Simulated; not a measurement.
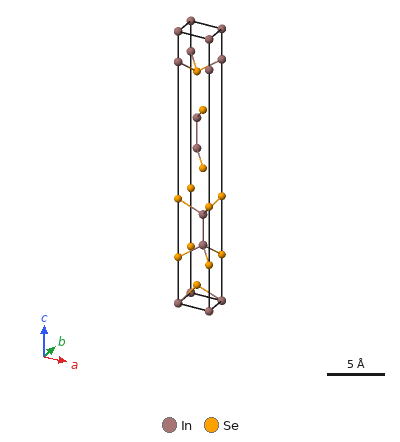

Fig. 1: The structure as given in the input (ball-and-stick view of the cell 3 times as large as that of the calculation, set on its symmetry axes, seen slightly off an axis). Near neighbours in the crystal (not all of them lie inside the picture): In has 1 In at 2.80 Å and 3 Se at 2.64 Å; Se has 3 In at 2.64 Å.

## InSe: one change and its effect

System: InSe (R3m, 4 atoms in the cell).
Method of run 1: DFT, PBE, all-electron LAPW, scalar-relativistic, no spin polarisation.

The structure derives from an entry of the Crystallography Open Database. Text and figures count atoms from 1; the logs count them from 0 in places.

**Input file, run 1**
```yaml
crystal:
  lattice:
    - [1.9999996503, 1.1547003365, 8.31667]
    - [-1.9999996503, 1.1547003365, 8.31667]
    - [0.0, -2.309400673, 8.31667]
  atoms:
    - { symbol: In, position: [0.0, 0.0, 0.0] }
    - { symbol: In, position: [0.1122, 0.1122, 0.1122] }
    - { symbol: Se, position: [0.6155, 0.6155, 0.6155] }
    - { symbol: Se, position: [0.83, 0.83, 0.83] }
kpoints:
  mp_grid: { grid: [7, 7, 7] }
scf:
  occupations: { method: fermi_dirac, width: 0.28 }
hamiltonian:
  xc: pbe
  pseudopotentials: { kind: all_electron, lapw: { basis_error: 0.001 } }
output:
  forces: true
  stress: true
  eigenvalues: true
```

Command:
```bash
dft run input.yaml --threads 1 --pin off --max-ram 4096MiB --backend cpu --events-out ev --progress --plain --runs-dir out
```

Hardware: 1 thread of Intel Xeon @ 2.70GHz, 189 GiB of memory available, shared host.

**Output, shortened to warnings, some set-up lines, iterations and results (run 1)**
```
Basis set: ecut = 271.65664868802185 eV, 1181 PW (Γ), FFT grids on a1−a3, a2−a3, a3, exchange–correlation at level 2
Symmetry: 6 space group operations
k-points: 44 of 343 (time reversal used)
Initial density: superposition of atomic densities (chi_scale 0.1, normalization cell, long waves 29 % of neutral atoms (reshape's long-wave potential 1.29 eV rms, cloud 2.62 Å wide))
[...]
SCF iter   1: F=—  HF=-452345.731788 eV  |F-HF|=—  |Δ(HF+E_count)|=         —  Δρ=2.56e-2  dr2=1.61e0  ethr=1.79e-3  ⟨swp⟩=2.0  Hψ=16230  notcnv=0
SCF iter   2: F=—  HF=-452345.323355 eV  |F-HF|=—  |Δ(HF+E_count)|=   4.08e-1  Δρ=1.14e-2  dr2=2.55e-1  ethr=1.79e-3  ⟨swp⟩=2.0  Hψ=7342  notcnv=0
SCF iter   3: F=—  HF=-452345.293743 eV  |F-HF|=—  |Δ(HF+E_count)|=   2.96e-2  Δρ=6.73e-3  dr2=8.15e-2  ethr=2.83e-4  ⟨swp⟩=2.0  Hψ=7174  notcnv=0
SCF iter   4: F=—  HF=-452345.292903 eV  |F-HF|=—  |Δ(HF+E_count)|=         —  Δρ=1.33e-3  dr2=4.70e-3  ethr=5.23e-6  ⟨swp⟩=2.0  Hψ=12324  notcnv=0
SCF iter   5: F=—  HF=-452345.293502 eV  |F-HF|=—  |Δ(HF+E_count)|=   5.99e-4  Δρ=3.84e-4  dr2=3.18e-4  ethr=5.22e-6  ⟨swp⟩=3.0  Hψ=7268  notcnv=0
SCF iter   6: F=—  HF=-452345.293696 eV  |F-HF|=—  |Δ(HF+E_count)|=   1.95e-4  Δρ=1.70e-4  dr2=4.59e-5  ethr=3.53e-7  ⟨swp⟩=3.0  Hψ=7507  notcnv=0
SCF iter   7: F=—  HF=-452345.293767 eV  |F-HF|=—  |Δ(HF+E_count)|=   7.01e-5  Δρ=7.08e-5  dr2=9.90e-6  ethr=5.10e-8  ⟨swp⟩=3.0  Hψ=7546  notcnv=0
SCF iter   8: F=—  HF=-452345.293784 eV  |F-HF|=—  |Δ(HF+E_count)|=   1.77e-5  Δρ=1.86e-5  dr2=6.57e-7  ethr=1.10e-8  ⟨swp⟩=3.0  Hψ=7628  notcnv=0
SCF iter   9: F=—  HF=-452345.293786 eV  |F-HF|=—  |Δ(HF+E_count)|=   1.71e-6  Δρ=5.89e-6  dr2=6.46e-8  ethr=7.30e-10  ⟨swp⟩=3.0  Hψ=7644  notcnv=0
SCF iter  10: F=-452345.293786 eV  HF=-452345.293786 eV  |F-HF|=3.25e-8  |Δ(HF+E_count)|=   8.85e-9  Δρ=3.32e-6  dr2=1.65e-8  ethr=7.17e-11  ⟨swp⟩=3.0  Hψ=7530  notcnv=0
SCF 1 converged in 10 iterations: F = -452345.293786 eV  dr2 = 1.65e-8
SCF converged after 10 iterations
Free energy (F): -452345.293786 eV
Harris-Foulkes:  -452345.293786 eV  (|F-HF|=3.25e-8)
Internal energy: -452345.227243 eV  (E = F + TS)
E sigma→0 (E₀):  -452345.260515 eV
Entropy (-TS):   -0.066543 eV (-16.636 meV/atom)
Fermi energy:    9.610359 eV
--- Per-component energies (eV) ---
  E_band       = -4452.575710
  E_kinetic    = 471366.663738
  E_xc         = -13498.497448
  E_electrostatic = -910213.393533  (all electrons and nuclei)
  E_smearing   = -0.066543  (= −TS)
  E_closure    = 0.000000  (closes the sum)
  E_atoms      = -452331.196338  (free atoms, spherical and without spin; not in F)
  Σ components = -452345.293786   (vs F -452345.293786, Δ=0.00e0)
  Basis errors (estimates in eV, not in F): energy 4.5e-4 per atom: plane waves 4.2e-4 (2.4e-4 summed), levels above the bands 2.2e-17, relativity 4.9e-8, radial functions 3.8e-5, core shells 2.5e-7; eigenvalues (radial functions only) 1.6e-6; not estimated: angular momenta, meshes, grids; target …
--- Forces (eV/Å), atoms counted from 1 ---
  atom   1  In     0.00000000    -0.00000000     0.20330615
  atom   2  In     0.00000000     0.00000000    -0.19934618
  atom   3  Se     0.00000000     0.00000000    -0.17305362
  atom   4  Se     0.00000000     0.00000000     0.16908841
  max |Σ_I F_I| component: 5.23e-6 eV/Å
--- Stress (GPa, compression-positive) ---
        3.231149       0.000000       0.000000
        0.000000       3.231149      -0.000000
       -0.000000      -0.000000       2.449387
  P = ⅓ Tr σ = 2.9706 GPa (29.706 kbar)
```

For run 2 the input was changed thus:
```diff
-  occupations: { method: fermi_dirac, width: 0.28 }
+  occupations: { method: fermi_dirac, width: 0.15 }
```

How does run 2 compare with run 1?

The energy of run 2 (smearing taken to zero) is 4.4 meV per atom lower, which measures how much it depends on this numerical setting. The free energy holds the term −TS of the smearing, so it falls as the width grows. The number of SCF iterations is the same.

**Output, shortened to warnings, some set-up lines, iterations and results (run 2)**
```
Basis set: ecut = 271.65664868802185 eV, 1181 PW (Γ), FFT grids on a1−a3, a2−a3, a3, exchange–correlation at level 2
Symmetry: 6 space group operations
k-points: 44 of 343 (time reversal used)
Initial density: superposition of atomic densities (chi_scale 0.1, normalization cell, long waves 29 % of neutral atoms (reshape's long-wave potential 1.29 eV rms, cloud 2.62 Å wide))
[...]
SCF iter   1: F=—  HF=-452345.722134 eV  |F-HF|=—  |Δ(HF+E_count)|=         —  Δρ=2.57e-2  dr2=1.62e0  ethr=1.80e-3  ⟨swp⟩=2.0  Hψ=15286  notcnv=0
SCF iter   2: F=—  HF=-452345.308067 eV  |F-HF|=—  |Δ(HF+E_count)|=   4.14e-1  Δρ=1.17e-2  dr2=2.53e-1  ethr=1.80e-3  ⟨swp⟩=2.2  Hψ=7359  notcnv=0
SCF iter   3: F=—  HF=-452345.279663 eV  |F-HF|=—  |Δ(HF+E_count)|=   2.84e-2  Δρ=6.84e-3  dr2=8.43e-2  ethr=2.81e-4  ⟨swp⟩=2.0  Hψ=6934  notcnv=0
SCF iter   4: F=—  HF=-452345.279919 eV  |F-HF|=—  |Δ(HF+E_count)|=         —  Δρ=1.29e-3  dr2=4.47e-3  ethr=4.98e-6  ⟨swp⟩=2.0  Hψ=11845  notcnv=0
SCF iter   5: F=—  HF=-452345.279764 eV  |F-HF|=—  |Δ(HF+E_count)|=   1.55e-4  Δρ=4.04e-4  dr2=3.40e-4  ethr=4.97e-6  ⟨swp⟩=2.8  Hψ=6992  notcnv=0
SCF iter   6: F=—  HF=-452345.279987 eV  |F-HF|=—  |Δ(HF+E_count)|=   2.23e-4  Δρ=1.87e-4  dr2=6.04e-5  ethr=3.78e-7  ⟨swp⟩=3.0  Hψ=7207  notcnv=0
SCF iter   7: F=—  HF=-452345.280085 eV  |F-HF|=—  |Δ(HF+E_count)|=   9.84e-5  Δρ=6.89e-5  dr2=1.02e-5  ethr=6.71e-8  ⟨swp⟩=3.0  Hψ=7247  notcnv=0
SCF iter   8: F=—  HF=-452345.280098 eV  |F-HF|=—  |Δ(HF+E_count)|=   1.24e-5  Δρ=2.10e-5  dr2=8.46e-7  ethr=1.13e-8  ⟨swp⟩=3.0  Hψ=7321  notcnv=0
SCF iter   9: F=—  HF=-452345.280100 eV  |F-HF|=—  |Δ(HF+E_count)|=   1.97e-6  Δρ=7.66e-6  dr2=1.05e-7  ethr=9.40e-10  ⟨swp⟩=3.0  Hψ=7325  notcnv=0
SCF iter  10: F=-452345.280100 eV  HF=-452345.280100 eV  |F-HF|=5.44e-8  |Δ(HF+E_count)|=   9.44e-8  Δρ=4.16e-6  dr2=2.47e-8  ethr=1.16e-10  ⟨swp⟩=3.0  Hψ=7248  notcnv=0
SCF 1 converged in 10 iterations: F = -452345.280100 eV  dr2 = 2.47e-8
SCF converged after 10 iterations
Free energy (F): -452345.280100 eV
Harris-Foulkes:  -452345.280100 eV  (|F-HF|=5.44e-8)
Internal energy: -452345.276376 eV  (E = F + TS)
E sigma→0 (E₀):  -452345.278238 eV
Entropy (-TS):   -0.003724 eV (-0.931 meV/atom)
Fermi energy:    9.592441 eV
--- Per-component energies (eV) ---
  E_band       = -4452.335057
  E_kinetic    = 471366.576888
  E_xc         = -13498.519625
  E_electrostatic = -910213.333638  (all electrons and nuclei)
  E_smearing   = -0.003724  (= −TS)
  E_closure    = 0.000000  (closes the sum)
  E_atoms      = -452331.196338  (free atoms, spherical and without spin; not in F)
  Σ components = -452345.280100   (vs F -452345.280100, Δ=0.00e0)
  Basis errors (estimates in eV, not in F): energy 4.6e-4 per atom: plane waves 4.2e-4 (2.4e-4 summed), levels above the bands 3.1e-25, relativity 4.9e-8, radial functions 3.9e-5, core shells 2.5e-7; eigenvalues (radial functions only) 1.2e-6; not estimated: angular momenta, meshes, grids; target …
--- Forces (eV/Å), atoms counted from 1 ---
  atom   1  In     0.00000000    -0.00000000     0.21354740
  atom   2  In     0.00000000     0.00000000    -0.20991022
  atom   3  Se     0.00000000     0.00000000    -0.16586136
  atom   4  Se     0.00000000    -0.00000000     0.16221844
  max |Σ_I F_I| component: 5.74e-6 eV/Å
--- Stress (GPa, compression-positive) ---
        3.156278       0.000000      -0.000000
        0.000000       3.156278      -0.000000
       -0.000000      -0.000000       2.435830
  P = ⅓ Tr σ = 2.9161 GPa (29.161 kbar)
```

**The two runs side by side**

| quantity | run 1 | run 2 |
| --- | --- | --- |
| outcome | converged | converged |
| free energy per atom (eV) | −113086.3234 | −113086.3200 |
| energy per atom, smearing taken to zero (eV) | −113086.3151 | −113086.3196 |
| pressure (GPa) | 2.97 | 2.92 |
| largest force (eV/Å) | 0.203 | 0.214 |
| SCF iterations | 10 | 10 |
| irreducible k-points | 44 | 44 |
| plane waves at Γ | 1181 | 1181 |
| wall time (shared host) | 2.1 min | 1.9 min |
